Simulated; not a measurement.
# Geometry relaxation of CdTe

CdTe (F-43m, 2 atoms in the cell), computed with DFT, PBE, PAW with the program's default frozen-core files, scalar-relativistic, no spin polarisation.

The structure derives from a Materials Project entry. Its volume is 0.70 times that of the source entry. It belongs to a series of runs on one base structure; here: atoms relaxed at 0.7 of the volume. Figures and captions count atoms from 1; the log counts them from 0 in places.

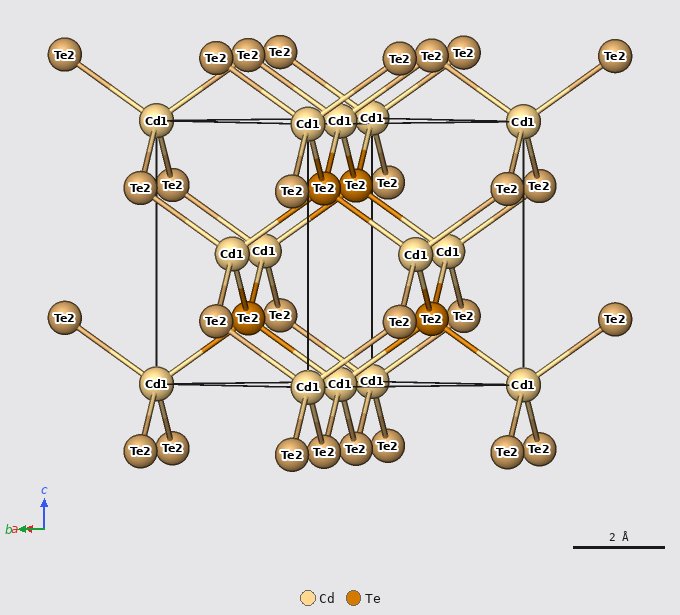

*The structure as given in the input (ball-and-stick view of the cell 4 times as large as that of the calculation, set on its symmetry axes, seen at an oblique angle; neighbours outside the cell are drawn fainter; atoms are numbered from 1 in the order of the input).*

Near neighbours in the crystal (not all of them lie inside the picture): Cd has 4 Te at 2.52 Å; Te has 4 Cd at 2.52 Å.

## Results in brief

| quantity | value |
| --- | --- |
| outcome | converged |
| space group (tolerance 0.01 Å) | F-43m (216) |
| electrons treated | 36 |
| free energy | −15233.6837 eV |
| Fermi energy | 13.797 eV |
| gap on the k-point mesh | 1.72 eV |
| pressure | 33.25 GPa |
| final volume | 49.50 Å³ |
| largest force (length of the vector) | under 0.001 eV/Å |
| hardware | 1 thread of Intel Xeon (Granite Rapids), 32 GiB of memory available, shared host |
| wall time | 1.8 s |
| peak memory | 0.42 GiB |

## Notes

The input already met the tolerances, so nothing moved. Warnings of the run: the SCF threshold is looser than advised for the printed stress. The cell is under a pressure of 33 GPa at this level, so it is not at its volume of zero pressure.

Warnings of the run: the SCF threshold is looser than advised for the printed stress. The cell is under a pressure of 33 GPa at this level, so it is not at its volume of zero pressure.

## Input file
```yaml
crystal:
  lattice:
    - [0.0, 2.9142017607, 2.9142017607]
    - [2.9142017607, 0.0, 2.9142017607]
    - [2.9142017607, 2.9142017607, 0.0]
  atoms:
    - { symbol: Cd, position: [0.0, 0.0, 0.0] }
    - { symbol: Te, position: [0.75, 0.75, 0.75] }
kpoints:
  mp_grid: { grid: [8, 8, 8] }
scf:
  occupations: { method: fermi_dirac, width: 0.03 }
hamiltonian:
  xc: pbe
  pseudopotentials: { kind: paw }
output:
  forces: true
  stress: true
  write_density: true
  write_potential: true
  elf: true
  volumetric_format: npy
relax:
  f_tol: 0.01
  max_steps: 30
```

Launched with:
```bash
dft run input.yaml --threads 1 --pin off --max-ram 2048MiB --backend cpu --events-out ev --progress --plain --runs-dir out
```

## The program's output
```
Warning: output.stress: scf.convergence.dr2_threshold = 1e-7 eV (the SCF's general default) is looser than the 2e-10 eV advised for a printed stress (1e-10 eV for each atom of the cell: 2). What an SCF threshold leaves in a stress goes as its square root, and in the free energy as the threshold itself, and one threshold admits the most on a small cell: of the crystals measured, under no hybrid functional and no lock of the moments, on runs that ended without the residual-converged pass, on stresses that held no estimate of that error, the worst erred by over 100 MPa in a component at 1e-7 eV an atom and by under 5 at 1e-10. Every solve of this run answers to scf.convergence.dr2_threshold, and the tensor of one is reported: a single SCF on the reported geometry and on this run's grids (its basis.xc_grid and basis.ecutrho_ratio typed), with scf.convergence.dr2_threshold at 2e-10 eV or tighter, prints it and tightens no other solve. Else set scf.convergence.dr2_threshold to 2e-10 eV or tighter. The threshold is an SCF's pass mark: one that does not reach it within its budget of iterations ends unconverged, or closes short of it on a stop that the run arms, and scf.convergence.dr2_threshold's page says what that costs each kind of run
Engine: dft, x86_64-unknown-linux-gnu
Pseudopotentials: kind: paw
Pseudopotential: Cd, paw, valence charge 20, recommended cutoff 420 eV (normal), Cd.paw
Pseudopotential: Te, paw, valence charge 16, recommended cutoff 420 eV (normal), Te.paw
Functional definition: PBE
  parameter kappa = 0.804
  parameter beta = 0.06672455060314922
  exchange = pbe_x(kappa = kappa, mu = beta*pi^2/3)
  correlation = pbe_c(beta = beta)
Crystal: 2 atoms, lattice volume = 49.498 Å³
Basis set: ecut = 420 eV, 941 PW (Γ), exchange–correlation on 60×60×60 points (8 copies of the dense FFT grid, shifted against one another)
Bands: 22, of which v1, the nominal top of the filled ones, is band 18 counted from 1 (17 counted from 0)
Symmetry: 24 space group operations
Space group: F-43m (ITA 216), of the structure as read, at distance tolerance 3.7e-5 Å
k-points: 29 of 512 (time reversal used)
Non-local potential: Cd, projectors of the file, l = 0: 3, l = 1: 2, l = 2: 2, l = 3: 1
Non-local potential: Te, projectors of the file, l = 0: 2, l = 1: 2, l = 2: 2, l = 3: 2
PAW form: soft (Blöchl's): semilocal exchange-correlation on the pseudo side does not see the compensation charge
PAW one-centre angular grid: Cd, 590 points (default); XC on 64 Gauss nodes
PAW one-centre angular grid: Te, 590 points (default); XC on 64 Gauss nodes
Initial density: superposition of atomic densities (neutral atoms: chi_scale 0, normalization atom), corrected by the library's trained network
Initial wavefunctions: pseudopotential atomic-orbital guess
Functional: x = pbe(κ = 0.804, μ = 0.2195149727645171), c = pbe(β = 0.06672455060314922)
SCF iter   1: F=—  HF=-15233.684422 eV  |F-HF|=—  |Δ(HF+E_count)|=         —  Δρ=8.89e-4  dr2=5.21e-4  ethr=1.77e-3  ⟨swp⟩=6.2  Hψ=3066  notcnv=0
preconditioner: auto → none  [insulator: Δε(μ)=1.706 eV  Ē_g=13.023 eV  σ=0.030 eV  W_gap=1.00  n_scr=14 (ndim 8)  ℏωp=22.4 eV  f_vac=0.092  D(μ)=0.00/eV (n_scr^D=0)  ε∞_Penn≈4.0]
SCF iter   2: F=—  HF=-15233.683715 eV  |F-HF|=—  |Δ(HF+E_count)|=   7.07e-4  Δρ=4.17e-4  dr2=6.81e-5  ethr=1.45e-6  ⟨swp⟩=4.0  Hψ=1687  notcnv=0
SCF iter   3: F=—  HF=-15233.683715 eV  |F-HF|=—  |Δ(HF+E_count)|=   2.60e-7  Δρ=1.67e-4  dr2=1.02e-5  ethr=1.89e-7  ⟨swp⟩=2.0  Hψ=1131  notcnv=0
SCF iter   4: F=—  HF=-15233.683716 eV  |F-HF|=—  |Δ(HF+E_count)|=   8.11e-7  Δρ=4.97e-5  dr2=7.20e-7  ethr=2.83e-8  ⟨swp⟩=2.0  Hψ=876  notcnv=0
iter 5 did not close the SCF: its close was put off for the readings that it lacked (scf_convergence_deferred on its scf_iter line)
SCF iter   5: F=-15233.683717 eV  HF=-15233.683717 eV  |F-HF|=6.87e-8  |Δ(HF+E_count)|=   1.18e-6  Δρ=8.41e-6  dr2=1.78e-8  ethr=2.00e-9  ⟨swp⟩=2.0  Hψ=899  notcnv=0
SCF iter   6: F=-15233.683717 eV  HF=-15233.683717 eV  |F-HF|=1.92e-9  |Δ(HF+E_count)|=   7.70e-8  Δρ=1.30e-6  dr2=4.26e-10  ethr=4.94e-11  ⟨swp⟩=6.0  Hψ=3648  notcnv=0
SCF 1 converged in 6 iterations: F = -15233.683717 eV  dr2 = 4.26e-10
  greatest PAW one-centre occupation: 1.000 electrons in one spin orbital (limit 2), on the Cd atom at site 0 (counted from 0), in its partial waves of l = 0
relax step   1: F+E_penalty+E_count = -15233.68371689 eV  Δ(F+E_penalty+E_count) = +0.000e0 eV  max|allowed force component| = 8.558e-17 eV/Å  Δτ_max = 0.0000 Å  (6 SCF iters, accepted)
NSCF: frozen V_eff on 29 k-points
the band table was solved once a step of the walk had ended and its energy, with any forces and stress, was formed, with the checks that follow a solve (2930 applications of the Hamiltonian). They found nothing against the state; the energy, forces and stress were not computed again (output.eigenvalues in the input reference)
SCF converged after 6 iterations
Free energy (F): -15233.683717 eV
Harris-Foulkes:  -15233.683717 eV  (|F-HF|=1.92e-9)
Internal energy: -15233.683717 eV  (E = F + TS)
E sigma→0 (E₀):  -15233.683717 eV
Fermi energy:    13.797339 eV
--- Per-component energies (eV) ---
  E_band       = -639.660797
  E_kinetic    = 694.991573
  E_local      = -4696.277814  (includes V_loc(G=0)·N_el)
  E_nonlocal   = -276.906457
  E_hartree    = 2444.480652
  E_xc         = -305.902778
  E_vxc        = -332.470584  (∫ρ·V_xc dr)
  E_paw        = -8744.692929  (= ΣΔE_a)
  E_vpaw       = -917.957879  (= ΣTr[D̂ρ^β])
  E_aug_tail   = -0.000139  (compensation charges beyond the density's cutoff)
  E_ewald      = -4349.375826
  E_smearing   = -0.000000  (= −TS)
  E_closure    = 0.000000  (closes the sum)
  Σ components = -15233.683717   (vs F -15233.683717, Δ=0.00e0)
--- Forces (eV/Å), atoms counted from 1 ---
  atom   1  Cd    -0.00000000     0.00000000     0.00000000
  atom   2  Te     0.00000000    -0.00000000     0.00000000
  max |Σ_I F_I| component: 8.79e-17 eV/Å
--- Stress (GPa, compression-positive) ---
       33.253156       0.000000       0.000000
        0.000000      33.253156       0.000000
        0.000000       0.000000      33.253156
  P = ⅓ Tr σ = 33.2532 GPa (332.532 kbar)
--- Band table (eV; the first three rows and the last of 29) ---
  k-point 0: bands = ["-90.4724", "-51.5459", "-51.5459", "-51.5459", "-24.1330", "-24.1330", "-24.1330", "-24.1056", "-24.1056", "-0.6582", "2.9383", "2.9383", "2.9383", "3.5131", "3.5131", "12.9418", "12.9418", "12.9418", "14.6768", "17.1447", "17.1447", "17.1447"]
  k-point 1: bands = ["-90.4724", "-51.5460", "-51.5459", "-51.5459", "-24.1332", "-24.1329", "-24.1329", "-24.1055", "-24.1055", "-0.5480", "2.9633", "2.9633", "2.9900", "3.5094", "3.5094", "11.4009", "12.6724", "12.6724", "15.3692", "17.4468", "17.4810", "17.4810"]
  k-point 2: bands = ["-90.4724", "-51.5462", "-51.5460", "-51.5460", "-24.1337", "-24.1326", "-24.1326", "-24.1052", "-24.1052", "-0.2769", "3.0182", "3.0182", "3.2082", "3.5081", "3.5081", "9.1886", "12.1433", "12.1433", "15.3096", "17.9294", "17.9294", "18.8678"]
  k-point 28: bands = ["-90.4723", "-51.5463", "-51.5463", "-51.5461", "-24.1338", "-24.1337", "-24.1310", "-24.1054", "-24.1039", "0.3239", "3.1724", "3.2334", "3.4501", "3.4822", "4.7285", "6.8946", "9.0025", "9.0542", "17.3974", "18.1786", "18.7254", "18.9312"]
--- Relaxed structure (1 steps of the walk, 1 accepted, 0 SCFs on fresh bases) ---
  F+E_penalty+E_count = -15233.68371689 eV   max|allowed force component| = 8.558e-17 eV/Å
  atoms:
    - { symbol: Cd, position: [0.0, 0.0, 0.0] }
    - { symbol: Te, position: [0.7500000000000001, 0.7500000000000001, 0.7500000000000001] }
```

## File rho_z.tsv
```
# z_ang	rho[e/angstrom^3]
# format = dft-planar-average/11
# lattice	0.000000000	2.914201761	2.914201761
# lattice	2.914201761	0.000000000	2.914201761
# lattice	2.914201761	2.914201761	0.000000000
# sites	2
# site	48	0.000000000	0.000000000	0.000000000
# site	52	4.371302641	4.371302641	4.371302641
0.000000	1.577495e0
0.137377	1.471775e0
0.274754	1.255019e0
0.412130	9.784022e-1
0.549507	7.016359e-1
0.686884	4.701854e-1
0.824261	3.049663e-1
0.961638	2.029457e-1
1.099014	1.476004e-1
1.236391	1.209070e-1
1.373768	1.106569e-1
1.511145	1.110095e-1
1.648521	1.192407e-1
1.785898	1.343891e-1
1.923275	1.560541e-1
2.060652	1.855472e-1
2.198029	2.329542e-1
2.335405	3.170097e-1
2.472782	4.509986e-1
2.610159	6.293723e-1
2.747536	8.261306e-1
2.884913	1.003810e0
3.022289	1.128971e0
3.159666	1.188780e0
3.297043	1.200238e0
3.434420	1.203610e0
3.571796	1.241113e0
3.709173	1.331920e0
3.846550	1.456429e0
3.983927	1.559838e0
```

## File v_z.tsv
```
# z_ang	v_es[eV]	v_tot[eV]
# format = dft-planar-average/11
# xc	pbe
# density_cutoff_ev	1680
# datasets	Cd=:simpson_from_first_knot:soft	Te=:simpson_from_first_knot:soft
# lattice	0.000000000	2.914201761	2.914201761
# lattice	2.914201761	0.000000000	2.914201761
# lattice	2.914201761	2.914201761	0.000000000
# sites	2
# site	48	0.000000000	0.000000000	0.000000000
# site	52	4.371302641	4.371302641	4.371302641
0.000000	4.642166e0	-7.773356e0
0.137377	5.744873e0	-6.244484e0
0.274754	6.968615e0	-4.462346e0
0.412130	8.086496e0	-2.684620e0
0.549507	9.116830e0	-9.321462e-1
0.686884	1.013806e1	8.474475e-1
0.824261	1.116639e1	2.624875e0
0.961638	1.218425e1	4.325755e0
1.099014	1.311610e1	5.793409e0
1.236391	1.384066e1	6.806233e0
1.373768	1.425765e1	7.297019e0
1.511145	1.437094e1	7.387032e0
1.648521	1.421941e1	7.110731e0
1.785898	1.373216e1	6.363982e0
1.923275	1.287416e1	5.152697e0
2.060652	1.185236e1	3.705638e0
2.198029	1.098395e1	2.341384e0
2.335405	1.049557e1	1.299271e0
2.472782	1.045152e1	6.716628e-1
2.610159	1.076552e1	4.257329e-1
2.747536	1.121847e1	3.677113e-1
2.884913	1.146463e1	1.448407e-1
3.022289	1.119816e1	-5.533790e-1
3.159666	1.032520e1	-1.827216e0
3.297043	8.957084e0	-3.543930e0
3.434420	7.345734e0	-5.414359e0
3.571796	5.797986e0	-7.117321e0
3.709173	4.597292e0	-8.358847e0
3.846550	3.953970e0	-8.929971e0
3.983927	3.977989e0	-8.730089e0
```

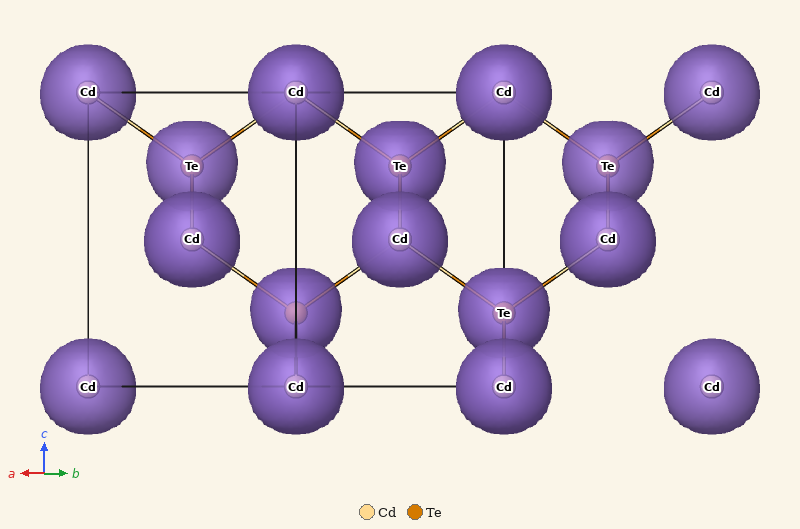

*Isosurface of the valence charge density (pseudo) at 0.8 e/Å³ (purple), seen along [110]. Sticks mark near contacts. The outline is the cell set on symmetry axes.*

At this value the density breaks into separate islands; it holds about 75 % of the electrons treated as valence (semicore included). It is pinched off along the Cd–Te (2.52 Å) contacts. On the grid the lowest density along these lines, outside the cores, is 0.54 e/Å³ (Cd–Te, 2.52 Å). The fields are those of the smooth PAW valence density.

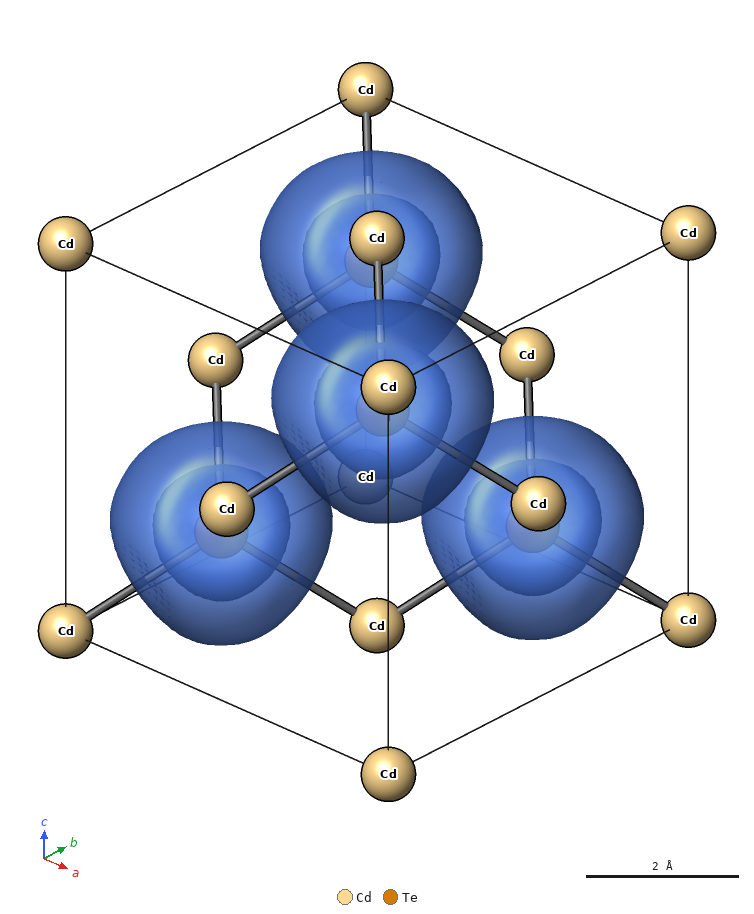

*Isosurface of the electron localisation function at 0.5 (blue), seen at an oblique angle. Core shells and regions of very low density are left out. Sticks mark near contacts. The outline is the cell set on symmetry axes.*

Along the contacts the grid gives the following. Cd–Te (2.52 Å): the ELF is about 0.45 at the midpoint.

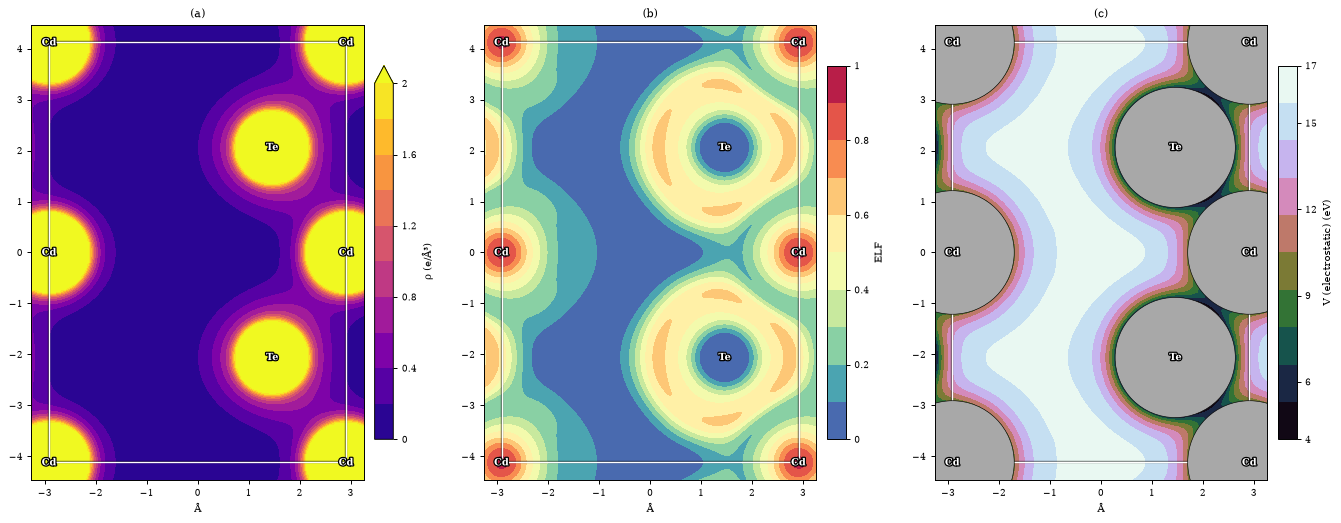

*(a) valence pseudo-density; (b) electron localisation function; (c) electrostatic potential (local pseudopotential plus Hartree) felt by an electron on the (101) plane of the conventional cell. Grey discs, where drawn, cover atomic cores.*

Cd–Te (2.52 Å): the density is about 0.54 e/Å³ at the midpoint; the ELF is about 0.45 at the midpoint. Away from the nuclei the density in this plane falls to 0.02 e/Å³ at its lowest. The strong features right at Cd lie inside the PAW spheres (semicore, d or f shells) and say nothing about bonding. Outside the cores the potential energy rises away from the atoms and is highest about 2.5 Å from the nearest atoms; outside the discs it spans about 12 eV, and its zero is arbitrary.
